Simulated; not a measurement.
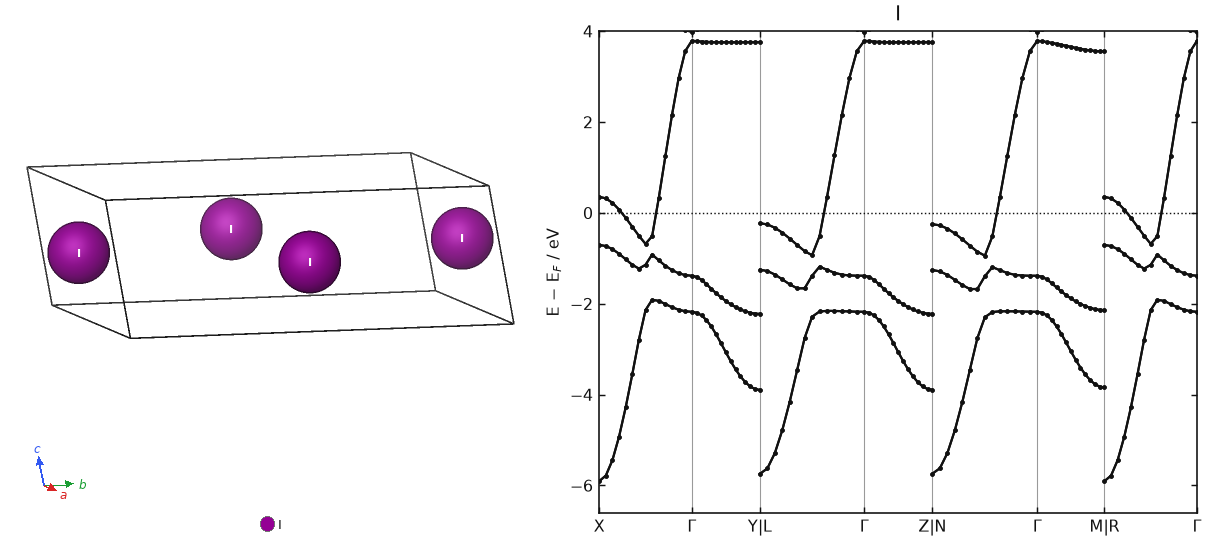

Band structure of I, space group C2/m, close to Immm, 1 atom in the primitive cell (a = 4.49 Å, b = 4.49 Å, c = 2.88 Å, α = 108.54°, β = 108.54°, γ = 111.19°), beside the structure. Computed with an electronic-structure code: PBEsol, built-in PAW, spin-orbit coupling, no magnetisation, 7×7×11 k mesh, 420 eV cutoff, Fermi-Dirac smearing of 0.05 eV. Energies are counted from the Fermi level.

A metal: 2 spinor bands cross the Fermi level along this path (the two partners of a degenerate pair count as two). Bands cross the Fermi level on X–Γ, L–Γ, N–Γ and R–Γ, and not on Γ–Y, Γ–Z and Γ–M. At X the nearest levels lie 0.71 eV below and 0.35 eV above the Fermi level.

The PAW data sets were made with another functional. The k mesh is thin for a metal, so its Fermi level is uncertain. In reduced coordinates of the cell that was run, X is (0, −0.5, 0.5), Y is (0, 0.5, 0), L is (0, 0, 0.5), Z is (−0.5, 0, 0), N is (−0.5, −0.5, 0.5), M is (−0.5, 0.5, 0) and R is (−0.5, 0, 0.5).

Time and hardware: the PBEsol band structure with spin-orbit coupling behind this took 7.4 s of wall time on 2 threads of AMD EPYC 9R45 (Zen 5), with a peak memory of 0.65 GiB. The host was shared, so the time is rough. The program was a development build.
